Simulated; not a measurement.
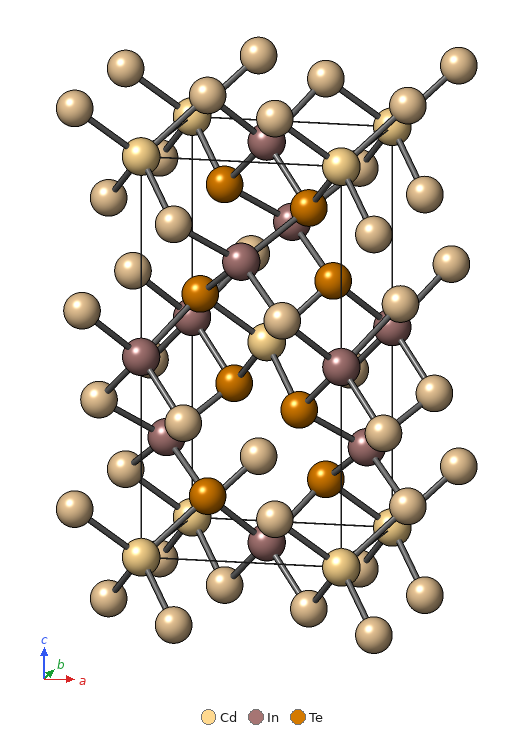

We look at a ball-and-stick model of the crystal slightly off an axis. The wireframe shows the conventional unit cell. Atoms of adjacent cells appear where they bond to atoms in the box, in fainter colours.

CdIn2Te4, space group I-4 (No. 82), a = 6.358 Å, b = 6.358 Å, c = 12.583 Å, α = 90.00°, β = 90.00°, γ = 90.00°. Its origin is a structure as deposited in the Crystallography Open Database. Earlier steps of the study may have refined or changed the cell and positions. A calculation with the program used it as input.

This one geometry was computed with an electronic-structure code (DFT, plane waves, PAW) at five levels of theory: PBE, PBE0, HSE06, PBE with spin-orbit coupling and r2SCAN. It was relaxed beforehand with r2SCAN.

Question: How does the band gap change with the level of theory?

Answer: PBE with spin-orbit coupling: a gap of 0.66 eV, direct; PBE: a gap of 0.93 eV, direct; r2SCAN: a gap of 1.35 eV, direct; HSE06: a gap of 1.66 eV, direct; PBE0: a gap of 2.25 eV, direct.

Question: Collect the results in a table.

Answer:
| level | cutoff (eV) | k-mesh of the run's cell | gap (eV) | pressure (GPa) |
| --- | --- | --- | --- | --- |
| PBE | 420 | 6×6×6 | 0.93 | 1.1 |
| PBE0 | 420 | 4×4×4 | 2.25 | -0.3 |
| HSE06 | 420 | 4×4×4 | 1.66 | -0.1 |
| PBE with spin-orbit coupling | 420 | 6×6×6 | 0.66 | 1.2 |
| r2SCAN | 500 | 6×6×6 | 1.35 | 0.0 |

Gaps are taken on the k-mesh, the band path or extra points of each run.

Cost: 5 timed runs behind this (inputs of 7 atoms) took 32 s to 4.4 min of wall time each (median 67 s), on 2 threads of AMD EPYC 7R13 (Zen 3), plus one NVIDIA H100 GPU for 3 of the runs. For example: PBE band structure, 65 s on 2 threads; PBE0 single point, 4.4 min on one NVIDIA H100 GPU, with 2 threads. The times give a sense of scale, and aren't a controlled comparison. The hosts were shared, so the times are rough. The program was a development build.
